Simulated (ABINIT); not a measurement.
**Positron calculation of ZnAu (part 2 of 2)**

ZnAu (Pm-3m, 2 atoms in the cell); Kohn-Sham DFT of a periodic cell, PBE, JTH PAW PBE v2.0, no spin polarisation (ABINIT 10.8.3); cutoff 435.38 eV, 6×6×6 k-mesh, Gaussian smearing of 0.136 eV. The structure derives from an entry of the Crystallography Open Database.

Geometry of the input (Å; fractional positions):
```
3.1470  0.0000  0.0000
0.0000  3.1470  0.0000
0.0000  0.0000  3.1470
Au 0.0000  0.0000  0.0000
Zn 0.5000  0.5000  0.5000
```

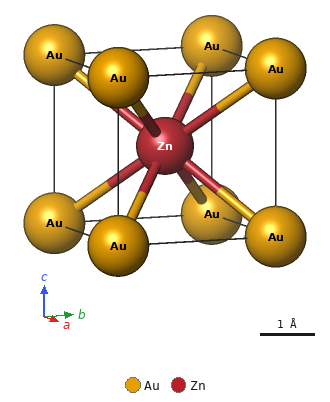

**Figure 1.** The input geometry (ball-and-stick view of the cell of the calculation, seen slightly off an axis).

What the program printed, continued
```
--- !ResultsGS
iteration_state: {dtset: 1, }
comment   : Summary of ground state results
lattice_vectors:
- [  5.9469681,   0.0000000,   0.0000000, ]
- [  0.0000000,   5.9469681,   0.0000000, ]
- [  0.0000000,   0.0000000,   5.9469681, ]
lattice_lengths: [   5.94697,    5.94697,    5.94697, ]
lattice_angles: [ 90.000,  90.000,  90.000, ] # degrees, (23, 13, 12)
lattice_volume:   2.1032303E+02
convergence: {deltae: -3.567E-11, res2:  8.597E-12, residm:  8.845E-05, diffor: null, }
etotal    :  -9.84792987E+01
entropy   :   0.00000000E+00
fermie    :   3.62370353E-01
cartesian_stress_tensor: # hartree/bohr^3
- [ -1.60536848E-04,   0.00000000E+00,   0.00000000E+00, ]
- [  0.00000000E+00,  -1.60536848E-04,   0.00000000E+00, ]
- [  0.00000000E+00,   0.00000000E+00,  -1.60536848E-04, ]
pressure_GPa:   4.7232E+00
xred      :
- [  0.0000E+00,   0.0000E+00,   0.0000E+00, Au]
- [  5.0000E-01,   5.0000E-01,   5.0000E-01, Zn]
cartesian_forces: # hartree/bohr
- [ -0.00000000E+00,  -0.00000000E+00,  -0.00000000E+00, ]
- [ -0.00000000E+00,  -0.00000000E+00,  -0.00000000E+00, ]
force_length_stats: {min:   0.00000000E+00, max:   0.00000000E+00, mean:   0.00000000E+00, }
...

 Integrated electronic density in atomic spheres:
 ------------------------------------------------
 Atom  Sphere_radius  Integrated_density
    1        2.50870          9.56104923
    2        2.30770         10.76222560

================================================================================

 ----iterations are completed or convergence reached----

 Mean square residual over all n,k,spin=   27.928E-08; max=  88.451E-06
 reduced coordinates (array xred) for    2 atoms
       0.000000000000      0.000000000000      0.000000000000
       0.500000000000      0.500000000000      0.500000000000
 rms dE/dt=  0.0000E+00; max dE/dt=  0.0000E+00; dE/dt below (all hartree)
    1       0.000000000000      0.000000000000      0.000000000000
    2       0.000000000000      0.000000000000      0.000000000000

 cartesian coordinates (angstrom) at end:
    1      0.00000000000000     0.00000000000000     0.00000000000000
    2      1.57350000000000     1.57350000000000     1.57350000000000

 cartesian forces (hartree/bohr) at end:
    1     -0.00000000000000    -0.00000000000000    -0.00000000000000
    2     -0.00000000000000    -0.00000000000000    -0.00000000000000
 frms,max,avg= 0.0000000E+00 0.0000000E+00   0.000E+00  0.000E+00  0.000E+00 h/b

 cartesian forces (eV/Angstrom) at end:
    1     -0.00000000000000    -0.00000000000000    -0.00000000000000
    2     -0.00000000000000    -0.00000000000000    -0.00000000000000
 frms,max,avg= 0.0000000E+00 0.0000000E+00   0.000E+00  0.000E+00  0.000E+00 e/A
 length scales=  5.946968118232  5.946968118232  5.946968118232 bohr
              =  3.147000000000  3.147000000000  3.147000000000 angstroms
 Fermi (or HOMO) energy (hartree) =   0.36237   Average Vxc (hartree)=  -0.41889
 Eigenvalues (hartree) for nkpt=  20  k points:
 kpt#   1, nband= 16, wtk=  0.00463, kpt=  0.0000  0.0000  0.0000 (reduced coord)
  -0.03190    0.06046    0.06046    0.08609    0.08609    0.08609    0.15893    0.15893
   0.22056    0.22056    0.22056    0.54343    0.54343    0.54343    0.68312    0.80300
      occupation numbers for kpt#   1
   2.00000    2.00000    2.00000    2.00000    2.00000    2.00000    2.00000    2.00000
   2.00000    2.00000    2.00000    0.00000    0.00000    0.00000    0.00000    0.00000
 prteigrs : prtvol=0 or 1, do not print more k-points.

--- !EnergyTerms
iteration_state     : {dtset: 1, }
comment             : Components of total free energy in Hartree
kinetic             :  1.55489078412197E+01
hartree             :  1.74546147426220E+01
xc                  : -4.77751993367987E+00
Ewald energy        : -8.10156460395028E+01
psp_core            :  4.75115728241656E+00
local_psp           : -6.91768149785594E+01
PAW spherical_terms :  1.87365221588087E+01
internal            : -9.84787789266751E+01
'-kT*entropy'       : -5.16096223892118E-04
total_energy        : -9.84792950228990E+01
total_energy_eV     : -2.67975813410002E+03
...

--- !EnergyTermsDC
iteration_state     : {dtset: 1, }
comment             : '"Double-counting" decomposition of free energy'
band_energy         :  3.20015333691341E+00
Ewald energy        : -8.10156460395028E+01
psp_core            :  4.75115728241656E+00
xc_dc               : -1.65006874968087E+01
PAW spherical_terms : -8.91375973240266E+00
internal            : -9.84787826493842E+01
'-kT*entropy'       : -5.16096223892118E-04
total_energy_dc     : -9.84792987456081E+01
total_energy_dc_eV  : -2.67975823540009E+03
...

--- !EnergyTermsWithPAWCore
iteration_state     : {dtset: 1, }
comment             : 'Components of total free energy, including PAW core contributions'
Total energy        : -2.08080603459548E+04
Total energy DC     : -2.08080603496775E+04
Total energy (eV)   : -5.66216167103458E+05
Total energy DC (eV): -5.66216167204758E+05
...

 Cartesian components of stress tensor (hartree/bohr^3)
  sigma(1 1)= -1.60536848E-04  sigma(3 2)=  0.00000000E+00
  sigma(2 2)= -1.60536848E-04  sigma(3 1)=  0.00000000E+00
  sigma(3 3)= -1.60536848E-04  sigma(2 1)=  0.00000000E+00

-Cartesian components of stress tensor (GPa)         [Pressure=  4.7232E+00 GPa]
- sigma(1 1)= -4.72315715E+00  sigma(3 2)=  0.00000000E+00
- sigma(2 2)= -4.72315715E+00  sigma(3 1)=  0.00000000E+00
- sigma(3 3)= -4.72315715E+00  sigma(2 1)=  0.00000000E+00

================================================================================
== DATASET  2 ==================================================================

--- !DatasetInfo
iteration_state: {dtset: 2, }
dimensions: {natom: 2, nkpt: 1, mband: 1, nsppol: 1, nspinor: 1, nspden: 1, mpw: 310, }
cutoff_energies: {ecut:  16.0, pawecutdg:  32.0, }
electrons: {nelect:   1.00000000E+00, charge:   0.00000000E+00, occopt:   2.00000000E+00, tsmear:   1.00000000E-02, }
meta: {optdriver: 0, ionmov: 0, optcell: 0, iscf: 17, paral_kgb: 0, }
...

 mkfilename : getden/=0, take file _DEN from output of DATASET   1.

 Exchange-correlation functional for the present dataset will be:
  GGA: Perdew-Burke-Ernzerhof functional - ixc=11
  J.P.Perdew, K.Burke, M.Ernzerhof, PRL 77, 3865 (1996)

 Real(R)+Recip(G) space primitive vectors, cartesian coordinates (Bohr,Bohr^-1):
 R(1)=  5.9469681  0.0000000  0.0000000  G(1)=  0.1681529  0.0000000  0.0000000
 R(2)=  0.0000000  5.9469681  0.0000000  G(2)=  0.0000000  0.1681529  0.0000000
 R(3)=  0.0000000  0.0000000  5.9469681  G(3)=  0.0000000  0.0000000  0.1681529
 Unit cell volume ucvol=  2.1032303E+02 bohr^3
 Angles (23,13,12)=  9.00000000E+01  9.00000000E+01  9.00000000E+01 degrees

 Coarse grid specifications (used for wave-functions):

 getcut: wavevector=  0.0000  0.0000  0.0000  ngfft=  24  24  24
         ecut(hartree)=     16.000   => boxcut(ratio)=   2.24125

 getcut : COMMENT -
  Note that boxcut > 2.2 ; recall that boxcut=Gcut(box)/Gcut(sphere) = 2
  is sufficient for exact treatment of convolution.
  Such a large boxcut is a waste : you could raise ecut
  e.g. ecut=   20.092826 Hartrees makes boxcut=2

 Fine grid specifications (used for densities):

 getcut: wavevector=  0.0000  0.0000  0.0000  ngfft=  32  32  32
         ecut(hartree)=     32.000   => boxcut(ratio)=   2.11307

--- Pseudopotential description ------------------------------------------------
- pspini: atom type   1  psp file is ./Au.GGA_PBE-JTH.xml
 Pseudopotential format is: paw10
 basis_size (lnmax)=  6 (lmn_size= 18), orbitals=   0   0   1   1   2   2
 Spheres core radius: rc_sph= 2.50869560
 Shapefunction is SIN type: shapef(r)=[sin(pi*r/rshp)/(pi*r/rshp)]**2
 Radius for shape functions =  2.26305713
 Compensation charge density is not taken into account in XC energy/potential

- pspini: atom type   2  psp file is ./Zn.GGA_PBE-JTH.xml
 Pseudopotential format is: paw10
 basis_size (lnmax)=  6 (lmn_size= 18), orbitals=   0   0   1   1   2   2
 Spheres core radius: rc_sph= 2.30769763
 Shapefunction is SIN type: shapef(r)=[sin(pi*r/rshp)/(pi*r/rshp)]**2
 Radius for shape functions =  1.80965103
 Compensation charge density is not taken into account in XC energy/potential

--------------------------------------------------------------------------------

================================================================================

--- !BeginCycle
iteration_state: {dtset: 2, }
solver: {iscf: 17, nstep: 80, nline: 10, wfoptalg: 10, }
tolerances: {toldfe: 1.00E-07, }
...

     iter   Etot(hartree)      deltaE(h)  residm     nres2
 ETOT  1  -98.454791776063    -9.845E+01 1.238E+00 5.490E-01
 ETOT  2  -98.828662496565    -3.739E-01 4.908E-02 6.849E-02
 ETOT  3  -98.839604956257    -1.094E-02 1.153E-02 1.865E-02
 ETOT  4  -98.840713618007    -1.109E-03 1.375E-02 6.136E-04
 ETOT  5  -98.840925908089    -2.123E-04 2.520E-04 3.517E-05
 ETOT  6  -98.840945534511    -1.963E-05 2.302E-06 2.810E-06
 ETOT  7  -98.840946931732    -1.397E-06 1.657E-07 3.730E-07
 ETOT  8  -98.840946973442    -4.171E-08 3.559E-10 2.877E-08
 ETOT  9  -98.840946973607    -1.645E-10 4.128E-11 1.212E-10

 At SCF step    9, etot is converged :
  for the second time, diff in etot=  1.645E-10 < toldfe=  1.000E-07

--- !ResultsGS
iteration_state: {dtset: 2, }
comment   : Summary of ground state results
lattice_vectors:
- [  5.9469681,   0.0000000,   0.0000000, ]
- [  0.0000000,   5.9469681,   0.0000000, ]
- [  0.0000000,   0.0000000,   5.9469681, ]
lattice_lengths: [   5.94697,    5.94697,    5.94697, ]
lattice_angles: [ 90.000,  90.000,  90.000, ] # degrees, (23, 13, 12)
lattice_volume:   2.1032303E+02
convergence: {deltae: -1.645E-10, res2:  1.212E-10, residm:  4.128E-11, diffor:  0.000E+00, }
etotal    :  -9.88409470E+01
entropy   :   0.00000000E+00
fermie    :  -3.61648228E-01
cartesian_stress_tensor: null
pressure_GPa: null
xred      :
- [  0.0000E+00,   0.0000E+00,   0.0000E+00, Au]
- [  5.0000E-01,   5.0000E-01,   5.0000E-01, Zn]
cartesian_forces: null
force_length_stats: {min: null, max: null, mean: null, }
...

 Integrated electronic density in atomic spheres:
 ------------------------------------------------
 Atom  Sphere_radius  Integrated_density
    1        2.50870          0.14761765
    2        2.30770          0.16158441

--------------------------------------------------------------------------------
 Results for electron-positron annihilation:

 # Zero-positron density limit of Arponen and Pajanne fitted by Sterne & Kaiser
   Ref.: P.A. Sterne and J.H. Kaiser, Phys. Rev. B 43, 13892 (1991)
 # Enhancement factor of Sterne & Kaiser
   Ref.: P.A. Sterne and J.H. Kaiser, Phys. Rev. B 43, 13892 (1991)

 Positron lifetime                         (ps)   =  1.23017191E+02
 Positron lifetime with IPM for core elec. (ps)   =  1.25535405E+02
 Annihilation rate                         (ns-1) =  8.12894520E+00
 Annihilation rate with IPM for core elec. (ns-1) =  7.96588020E+00

 Annihilation rate core/valence decomposition:
   Core    contribution to ann.rate          (ns-1) =  1.39726097E+00
   Valence contribution to ann.rate          (ns-1) =  6.73168422E+00
   Core    contribution to ann.rate with IPM (ns-1) =  1.15366747E+00
   Valence contribution to ann.rate with IPM (ns-1) =  6.81221273E+00

 Annihilation rate PAW decomposition:
   Plane-wave contribution to ann.rate          (ns-1) =  6.84000936E+00
   Plane-wave valence contribution to ann.rate  (ns-1) =  6.69007082E+00
   On-site core contribution to ann.rate        (ns-1) =  1.24732243E+00
   On-site valence contribution to ann.rate     (ns-1) =  4.16134077E-02
   Plane-wave contribution to ann.rate with IPM (ns-1) =  6.78606184E+00
   Plane-wave core contrb. to ann.rate with IPM (ns-1) =  5.02765916E-02

      (*) IPM=Independent particle Model

================================================================================

 ----iterations are completed or convergence reached----

 Mean square residual over all n,k,spin=   41.278E-12; max=  41.278E-12
 reduced coordinates (array xred) for    2 atoms
       0.000000000000      0.000000000000      0.000000000000
       0.500000000000      0.500000000000      0.500000000000
 rms dE/dt=  0.0000E+00; max dE/dt=  0.0000E+00; dE/dt below (all hartree)
    1       0.000000000000      0.000000000000      0.000000000000
    2       0.000000000000      0.000000000000      0.000000000000

 cartesian coordinates (angstrom) at end:
    1      0.00000000000000     0.00000000000000     0.00000000000000
    2      1.57350000000000     1.57350000000000     1.57350000000000
 length scales=  5.946968118232  5.946968118232  5.946968118232 bohr
              =  3.147000000000  3.147000000000  3.147000000000 angstroms
 Fermi (or HOMO) energy (hartree) =  -0.36165   Average Vxc (hartree)=  -0.35034
 Eigenvalues (hartree) for nkpt=   1  k points:
 kpt#   1, nband=  1, wtk=  1.00000, kpt=  0.0000  0.0000  0.0000 (reduced coord)
  -0.36165

--- !EnergyTerms
iteration_state     : {dtset: 2, }
comment             : Components of total free energy in Hartree
kinetic             :  1.68244335817490E-01
local_psp           : -7.79368764646157E-01
PAW spherical_terms :  1.60923588270235E-01
positronic          : -4.50200840558436E-01
electronic          : -9.84792987456081E+01
electron_positron_interaction:  8.85493544187584E-02
total_energy        : -9.88409502317478E+01
total_energy_eV     : -2.68959927367587E+03
...

--- !EnergyTermsDC
iteration_state     : {dtset: 2, }
comment             : '"Double-counting" decomposition of free energy'
band_energy         : -3.61648227998445E-01
PAW spherical_terms :  0.00000000000000E+00
electron_positron_dc: -8.85493544187753E-02
positronic          : -4.50197582417217E-01
electronic          : -9.84792987456081E+01
electron_positron_interaction:  8.85493544187584E-02
total_energy_dc     : -9.88409469736066E+01
total_energy_dc_eV  : -2.68959918501734E+03
...

== END DATASET(S) ==============================================================
================================================================================

 -outvars: echo values of variables after computation  --------
            acell      5.9469681182E+00  5.9469681182E+00  5.9469681182E+00 Bohr
           etotal1    -9.8479298746E+01
           etotal2    -9.8840946974E+01
            fcart1    -0.0000000000E+00 -0.0000000000E+00 -0.0000000000E+00
                      -0.0000000000E+00 -0.0000000000E+00 -0.0000000000E+00
            fcart2     9.9999999999E+99  9.9999999999E+99  9.9999999999E+99
                       9.9999999999E+99  9.9999999999E+99  9.9999999999E+99
           strten1    -1.6053684840E-04 -1.6053684840E-04 -1.6053684840E-04
                       0.0000000000E+00  0.0000000000E+00  0.0000000000E+00
           strten2     9.9999999999E+99  9.9999999999E+99  9.9999999999E+99
                       9.9999999999E+99  9.9999999999E+99  9.9999999999E+99
           xangst      0.0000000000E+00  0.0000000000E+00  0.0000000000E+00
                       1.5735000000E+00  1.5735000000E+00  1.5735000000E+00
             xred      0.0000000000E+00  0.0000000000E+00  0.0000000000E+00
                       5.0000000000E-01  5.0000000000E-01  5.0000000000E-01
 Calculation completed.
```

Cost: a run of the ABINIT calculation behind this (2 atoms in its input) took 22 s on one thread of Arm Neoverse V1. Launch command: `abinit run.abi > log 2>&1`. The host was shared with other jobs.
